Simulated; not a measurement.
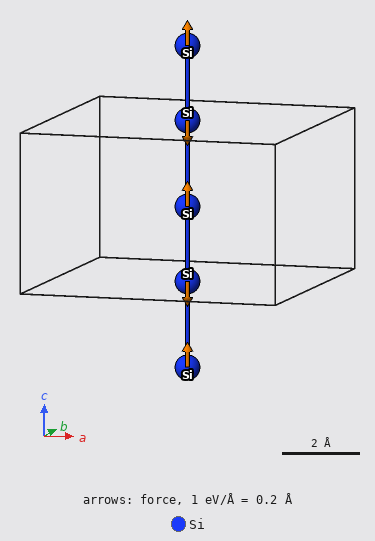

Starting geometry of a wire of composition Si with the computed forces as orange arrows. The picture is a ball-and-stick view of the cell of the calculation, with the vacuum cut short, seen slightly off an axis.

Case: dimerised chain of atoms.

Theory: DFT PBE, scalar-relativistic, plane waves, PAW.

Input file:
```yaml
crystal:
  lattice:
    - [9.0, 0.0, 0.0]
    - [0.0, 9.3, 0.0]
    - [0.0, 0.0, 4.2631910362]
  atoms:
    - { symbol: Si, position: [0.5, 0.5, 0.0], spin: 0.5 }
    - { symbol: Si, position: [0.5, 0.5, 0.465], spin: 0.5 }
basis:
  ecutwfc: 420
kpoints:
  mp_grid: { grid: [1, 1, 15] }
hamiltonian:
  xc: pbe
scf:
  occupations: { method: gaussian, width: 0.05 }
output:
  forces: true
  stress: true
  eigenvalues: true
  populations: true
  write_density: true
  write_potential: true
  elf: true
  volumetric_format: npy
magnetization:
  spin_polarized: true
relax:
  adjacent_minimum: "off"
  f_tol: 0.01
  max_steps: 45
  cell: { fix: [a, b, alpha, beta, gamma], stress_tol: 0.03 }
```

Command:
```bash
dft run input.yaml --threads 2 --pin off --max-ram 5120MiB --backend cpu --events-out ev --progress --plain --runs-dir out
```

**Is this structure relaxed? If not, where do the atoms go?**

It isn't relaxed: the largest force vector, on Si atoms, is 3.45 eV/Å. The atoms end up moving mostly along the starting forces (cosine between the two patterns 1.00). After 2 accepted moves (3 points after the start) the energy has fallen by 0.303 eV per cell of the calculation. The largest force component goes from 3.4 to 0.0067 eV/Å. At 1 point the geometry stayed and the basis and grid were re-selected for the new cell (energy shift of 0.4 meV per cell of the calculation at most each time). The largest moves relative to the structure's centre, 0.077 Å, are those of Si1 and Si2. Along the periodic axis the drawn cell goes c 4.263 → 4.429 Å (+3.9 %). Among the contacts that change: Si1–Si2 1.982 → 2.214 Å, Si1–Si2 (another image) 2.281 → 2.215 Å. The program noted that the starting moments weren't kept. Cost: 77 s on 2 threads of Intel(R) Xeon(R) Processor @ 2.50GHz (Skylake/Cascade Lake), with other jobs on the host, peak memory 0.54 GiB.

Limits of the set-up: the k-point mesh may be coarse for a cell with partly filled bands.
